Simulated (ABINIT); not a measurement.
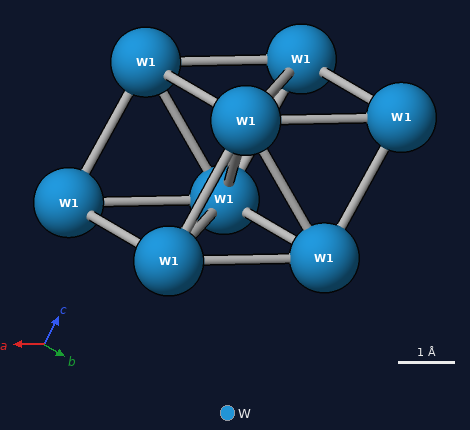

**Figure 1.** The structure as given in the input (ball-and-stick view of the reduced cell, seen at an oblique angle; atoms are numbered from 1 in the order of the input). An atom can appear more than once, as a periodic image.

**Run report: W, single-point calculation**

W (1 atom in the cell), computed with Kohn-Sham DFT of a periodic cell, PBE, JTH PAW PBE v2.0, no spin polarisation (ABINIT 10.8.3).

The structure derives from an entry of the Crystallography Open Database.

**Input file**
```
pp_dirpath "./"
pseudos "W.GGA_PBE-JTH.xml"

acell 3*1.0
rprim
     0.0225312046     3.7950009158     3.8396627030
     3.8355960124     0.0209079298     3.8412859778
     3.8817733600     3.8428034279    -0.0252713075
ntypat 1
znucl 74
natom 1
typat 1
xred
    -0.0067530000    -0.0087400000     0.0141000000
chkprim 0
chksymtnons 0
tolsym 1.0e-6

ecut 16.0
pawecutdg 16.0
pawxcdev 0

kptopt 1
ngkpt 11 11 11
nshiftk 1
shiftk 0.0 0.0 0.0

ixc 11

nband 11
occopt 6
tsmear 0.00183747

nstep 100
tolvrs 1.0e-9

iomode 3
prtwf 0
prtden 0
prteig 0
prtebands 0
enunit 1
```

Hardware: 1 thread of Arm Neoverse V1, 24 GiB of memory available, shared host.

Command:
```bash
abinit run.abi > log 2>&1
```

**What the program printed**
```
.Version 10.8.3 of ABINIT
 Symmetries : space group P-1 (#  2); Bravais aP (primitive triclinic)
================================================================================
 Values of the parameters that define the memory need of the present run
     intxc =       0    ionmov =       0      iscf =      17    lmnmax =      18
     lnmax =       6     mgfft =      20  mpssoang =       3    mqgrid =    3001
     natom =       1  nloc_mem =       2    nspden =       1   nspinor =       1
    nsppol =       1      nsym =       2    n1xccc =       1    ntypat =       1
    occopt =       6   xclevel =       2
       mpw =         354          nfft =        8000          nkpt =         666
 PAW method is used; the additional fine FFT grid is defined by:
   mgfftf=        20    nfftf =      8000
================================================================================
================================================================================

--------------------------------------------------------------------------------
------------- Echo of variables that govern the present computation ------------
--------------------------------------------------------------------------------
 -outvars: echo values of preprocessed input variables --------
            acell      1.0000000000E+00  1.0000000000E+00  1.0000000000E+00 Bohr
              amu      1.83850000E+02
          chkprim           0
      chksymtnons           0
             ecut      1.60000000E+01 Hartree
           enunit           1
                       outvar_i_n : Printing only first  50 k-points.
              ixc          11
                       outvar_i_n : Printing only first  50 k-points.
         kptrlatt       11    0    0      0   11    0      0    0   11
          kptrlen      5.90150192E+01
            natom           1
            nband          11
            ngfft          20      20      20
          ngfftdg          20      20      20
             nkpt         666
            nstep         100
             nsym           2
           ntypat           1
                       prtocc : prtvol=0, do not print more k-points.
           occopt           6
        pawecutdg      1.60000000E+01 Hartree
         pawxcdev           0
           prtden           0
        prtebands           0
           prteig           0
            prtwf           0
            rprim      2.2531204600E-02  3.7950009158E+00  3.8396627030E+00
                       3.8355960124E+00  2.0907929800E-02  3.8412859778E+00
                       3.8817733600E+00  3.8428034279E+00 -2.5271307500E-02
          spgroup           2
           tolsym      1.00000000E-06
           tolvrs      1.00000000E-09
           tsmear      1.83747000E-03 Hartree
            typat      1
           useylm           1
                       outvars : Printing only first  50 k-points.
           xangst      1.1143277173E-02  1.5014425346E-02 -3.1675704905E-02
            xcart      2.1057742003E-02  2.8373151843E-02 -5.9858407115E-02
             xred     -6.7530000000E-03 -8.7400000000E-03  1.4100000000E-02
            znucl       74.00000

================================================================================

 chkinp: Checking input parameters for consistency.

================================================================================
== DATASET  1 ==================================================================

--- !DatasetInfo
iteration_state: {dtset: 1, }
dimensions: {natom: 1, nkpt: 666, mband: 11, nsppol: 1, nspinor: 1, nspden: 1, mpw: 354, }
cutoff_energies: {ecut:  16.0, pawecutdg:  16.0, }
electrons: {nelect:   1.40000000E+01, charge:   0.00000000E+00, occopt:   6.00000000E+00, tsmear:   1.83747000E-03, }
meta: {optdriver: 0, ionmov: 0, optcell: 0, iscf: 17, paral_kgb: 0, }
...

 Exchange-correlation functional for the present dataset will be:
  GGA: Perdew-Burke-Ernzerhof functional - ixc=11
  J.P.Perdew, K.Burke, M.Ernzerhof, PRL 77, 3865 (1996)

 Real(R)+Recip(G) space primitive vectors, cartesian coordinates (Bohr,Bohr^-1):
 R(1)=  0.0225312  3.7950009  3.8396627  G(1)= -0.1307452  0.1329249  0.1298280
 R(2)=  3.8355960  0.0209079  3.8412860  G(2)=  0.1315347 -0.1320156  0.1297082
 R(3)=  3.8817734  3.8428034 -0.0252713  G(3)=  0.1284031  0.1296736 -0.1289187
 Unit cell volume ucvol=  1.1290537E+02 bohr^3
 Angles (23,13,12)=  5.98960635E+01  6.03817764E+01  5.94069381E+01 degrees

 Coarse grid specifications (used for wave-functions):

 getcut: wavevector=  0.0000  0.0000  0.0000  ngfft=  20  20  20
         ecut(hartree)=     16.000   => boxcut(ratio)=   2.03365

 Fine grid specifications (used for densities):

 getcut: wavevector=  0.0000  0.0000  0.0000  ngfft=  20  20  20
         ecut(hartree)=     16.000   => boxcut(ratio)=   2.03365

--- Pseudopotential description ------------------------------------------------
- pspini: atom type   1  psp file is ./W.GGA_PBE-JTH.xml
 Pseudopotential format is: paw10
 basis_size (lnmax)=  6 (lmn_size= 18), orbitals=   0   0   1   1   2   2
 Spheres core radius: rc_sph= 2.41188978
 Shapefunction is BESSEL type: shapef(r,l)=aa(1,l)*jl(q(1,l)*r)+aa(2,l)*jl(q(2,l)*r)
 Radius for shape functions =  2.10354610
 Compensation charge density is not taken into account in XC energy/potential

   6.59015510E+02                                ecore*ucvol(ha*bohr**3)
--------------------------------------------------------------------------------

================================================================================

--- !BeginCycle
iteration_state: {dtset: 1, }
solver: {iscf: 17, nstep: 100, nline: 4, wfoptalg: 10, }
tolerances: {tolvrs: 1.00E-09, }
...

     iter   Etot(hartree)      deltaE(h)  residm     nres2
 ETOT  1  -67.435650206985    -6.744E+01 1.499E+01 1.197E+00
 ETOT  2  -69.035277527297    -1.600E+00 1.063E-01 1.368E+00
 ETOT  3  -69.020690131699     1.459E-02 7.732E-02 3.974E-01
 ETOT  4  -69.014791889447     5.898E-03 9.685E-03 3.450E-03
 ETOT  5  -69.015197809424    -4.059E-04 1.539E-02 3.937E-03
 ETOT  6  -69.015132708305     6.510E-05 1.582E-03 4.109E-05
 ETOT  7  -69.015136469492    -3.761E-06 5.289E-04 6.239E-05
 ETOT  8  -69.015135761763     7.077E-07 3.785E-04 8.128E-06
 ETOT  9  -69.015135670472     9.129E-08 2.999E-04 2.429E-08
 ETOT 10  -69.015135675154    -4.683E-09 1.854E-04 6.716E-10

 At SCF step   10       nres2   =  6.72E-10 < tolvrs=  1.00E-09 =>converged.

 Cartesian components of stress tensor (hartree/bohr^3)
  sigma(1 1)=  1.77940224E-04  sigma(3 2)=  5.54324661E-05
  sigma(2 2)=  2.63741873E-04  sigma(3 1)=  2.93382451E-05
  sigma(3 3)=  1.46947598E-04  sigma(2 1)= -8.79033927E-05

--- !ResultsGS
iteration_state: {dtset: 1, }
comment   : Summary of ground state results
lattice_vectors:
- [  0.0225312,   3.7950009,   3.8396627, ]
- [  3.8355960,   0.0209079,   3.8412860, ]
- [  3.8817734,   3.8428034,  -0.0252713, ]
lattice_lengths: [   5.39866,    5.42842,    5.46223, ]
lattice_angles: [ 59.896,  60.382,  59.407, ] # degrees, (23, 13, 12)
lattice_volume:   1.1290537E+02
convergence: {deltae: -4.683E-09, res2:  6.716E-10, residm:  1.854E-04, diffor: null, }
etotal    :  -6.90151357E+01
entropy   :   0.00000000E+00
fermie    :   3.19596184E-01
cartesian_stress_tensor: # hartree/bohr^3
- [  1.77940224E-04,  -8.79033927E-05,   2.93382451E-05, ]
- [ -8.79033927E-05,   2.63741873E-04,   5.54324661E-05, ]
- [  2.93382451E-05,   5.54324661E-05,   1.46947598E-04, ]
pressure_GPa:  -5.7727E+00
xred      :
- [ -6.7530E-03,  -8.7400E-03,   1.4100E-02,  W]
cartesian_forces: # hartree/bohr
- [ -0.00000000E+00,  -0.00000000E+00,  -0.00000000E+00, ]
force_length_stats: {min:   0.00000000E+00, max:   0.00000000E+00, mean:   0.00000000E+00, }
...

 Integrated electronic density in atomic spheres:
 ------------------------------------------------
 Atom  Sphere_radius  Integrated_density
    1        2.41189         11.65292211

================================================================================

 ----iterations are completed or convergence reached----

 Mean square residual over all n,k,spin=   84.943E-09; max=  18.540E-05
 reduced coordinates (array xred) for    1 atoms
      -0.006753000000     -0.008740000000      0.014100000000
 rms dE/dt=  0.0000E+00; max dE/dt=  0.0000E+00; dE/dt below (all hartree)
    1       0.000000000000      0.000000000000      0.000000000000

 cartesian coordinates (angstrom) at end:
    1      0.01114327717348     0.01501442534638    -0.03167570490477

 cartesian forces (hartree/bohr) at end:
    1     -0.00000000000000    -0.00000000000000    -0.00000000000000
 frms,max,avg= 0.0000000E+00 0.0000000E+00   0.000E+00  0.000E+00  0.000E+00 h/b

 cartesian forces (eV/Angstrom) at end:
    1     -0.00000000000000    -0.00000000000000    -0.00000000000000
 frms,max,avg= 0.0000000E+00 0.0000000E+00   0.000E+00  0.000E+00  0.000E+00 e/A
 length scales=  1.000000000000  1.000000000000  1.000000000000 bohr
              =  0.529177210544  0.529177210544  0.529177210544 angstroms
 Fermi (or HOMO) energy (eV) =   8.69666   Average Vxc (eV)= -12.99745
 Eigenvalues (   eV  ) for nkpt= 666  k points:
 kpt#   1, nband= 11, wtk=  0.00075, kpt=  0.0000  0.0000  0.0000 (reduced coord)
 -65.05036  -28.72487  -28.69478  -28.66794   -0.22307    7.95892    8.13391    8.35282
  11.09049   11.30227   21.67122
 prteigrs : prtvol=0 or 1, do not print more k-points.

--- !EnergyTerms
iteration_state     : {dtset: 1, }
comment             : Components of total free energy in Hartree
kinetic             :  6.74514679157620E+00
hartree             :  1.04399960610265E+01
xc                  : -7.63506936187842E+00
Ewald energy        : -5.85609309410849E+01
psp_core            :  5.83688359001135E+00
local_psp           : -2.92933711648125E+01
PAW spherical_terms :  3.45213571425204E+00
internal            : -6.90152093109097E+01
'-kT*entropy'       :  3.12839428922499E-06
total_energy        : -6.90152061825154E+01
total_energy_eV     : -1.87799943227844E+03
...

--- !EnergyTermsDC
iteration_state     : {dtset: 1, }
comment             : '"Double-counting" decomposition of free energy'
band_energy         : -9.88351445413724E+00
Ewald energy        : -5.85609309410849E+01
psp_core            :  5.83688359001135E+00
xc_dc               : -1.38663071516754E+01
PAW spherical_terms :  7.45873015333751E+00
internal            : -6.90151388035487E+01
'-kT*entropy'       :  3.12839428922499E-06
total_energy_dc     : -6.90151356751544E+01
total_energy_dc_eV  : -1.87799751367541E+03
...

--- !EnergyTermsWithPAWCore
iteration_state     : {dtset: 1, }
comment             : 'Components of total free energy, including PAW core contributions'
Total energy        : -1.61429145275926E+04
Total energy DC     : -1.61429144570853E+04
Total energy (eV)   : -4.39271082346181E+05
Total energy DC (eV): -4.39271080427578E+05
...

 Cartesian components of stress tensor (hartree/bohr^3)
  sigma(1 1)=  1.77940224E-04  sigma(3 2)=  5.54324661E-05
  sigma(2 2)=  2.63741873E-04  sigma(3 1)=  2.93382451E-05
  sigma(3 3)=  1.46947598E-04  sigma(2 1)= -8.79033927E-05

-Cartesian components of stress tensor (GPa)         [Pressure= -5.7727E+00 GPa]
- sigma(1 1)=  5.23518213E+00  sigma(3 2)=  1.63087946E+00
- sigma(2 2)=  7.75955379E+00  sigma(3 1)=  8.63160971E-01
- sigma(3 3)=  4.32334759E+00  sigma(2 1)= -2.58620710E+00

== END DATASET(S) ==============================================================
================================================================================

 -outvars: echo values of variables after computation  --------
            acell      1.0000000000E+00  1.0000000000E+00  1.0000000000E+00 Bohr
           etotal     -6.9015135675E+01
            fcart     -0.0000000000E+00 -0.0000000000E+00 -0.0000000000E+00
            rprim      2.2531204600E-02  3.7950009158E+00  3.8396627030E+00
                       3.8355960124E+00  2.0907929800E-02  3.8412859778E+00
                       3.8817733600E+00  3.8428034279E+00 -2.5271307500E-02
           strten      1.7794022387E-04  2.6374187271E-04  1.4694759784E-04
                       5.5432466087E-05  2.9338245102E-05 -8.7903392743E-05
           xangst      1.1143277173E-02  1.5014425346E-02 -3.1675704905E-02
             xred     -6.7530000000E-03 -8.7400000000E-03  1.4100000000E-02
 Calculation completed.
```

**Key numbers**

```tsv
quantity	value
outcome	converged
space group (tolerance 0.01 Å)	P-1 (2)
electrons treated	14
free energy	−1877.9975 eV
Fermi energy	8.697 eV
gap on the k-point mesh	none (metallic)
pressure	−5.77 GPa
largest force (length of the vector)	under 0.001 eV/Å
wall time	55 s
peak memory	0.18 GiB
```

Spin–orbit coupling is left out, which matters for W. The cell is under a tension of 5.8 GPa at this level, so it is not at its volume of zero pressure.
